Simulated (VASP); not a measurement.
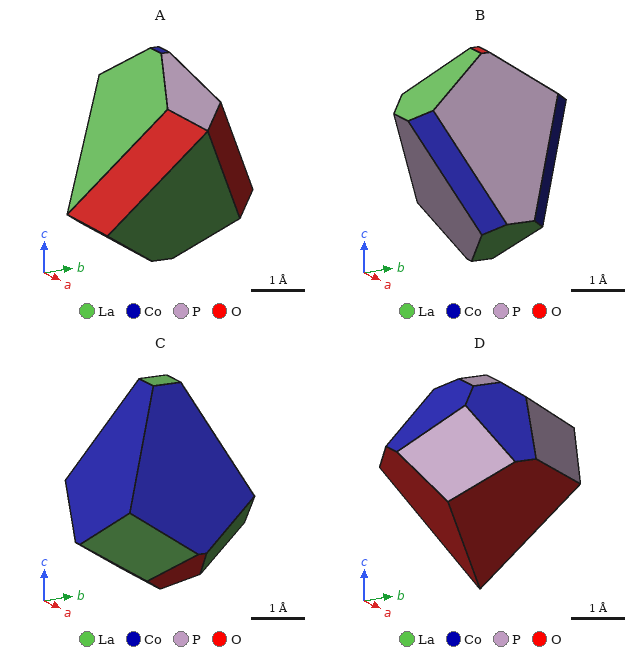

Computed Voronoi cells of the 4 sites of this structure, drawn to one scale and in one orientation; each face has the colour of the neighbour behind it.

LaCoPO, space group P4/nmm:1 (No. 129), a = 3.991 Å, b = 3.991 Å, c = 8.265 Å, α = 90.00°, β = 90.00°, γ = 90.00°

```csv
site,Wyckoff,x,y,z
La,2c,0.5000,0.0000,0.1531
Co,2b,0.0000,0.0000,0.5000
P,2c,0.0000,0.5000,0.3816
O,2a,0.5000,0.5000,0.0000
```

Origin: a cell listed in the Materials Project, as set up for an electronic-structure calculation.

### Which cell belongs to which site?

A is O (12 faces above 1 % of the solid angle, 16.5 Å³, mostly facing La); B is Co (12 faces above 1 % of the solid angle, 14.8 Å³, mostly facing P); C is P (12 faces above 1 % of the solid angle, 16.6 Å³, mostly facing Co); D is La (12 faces above 1 % of the solid angle, 17.9 Å³, mostly facing O).

Time and hardware: the PBE single point behind this (8 atoms in its input) took 6.2 min of wall time on one MPI rank of Intel Xeon 6975P-C (Granite Rapids). Launch command: `mpirun -np 1 vasp_std > vasp.out`. The host was shared with other jobs.
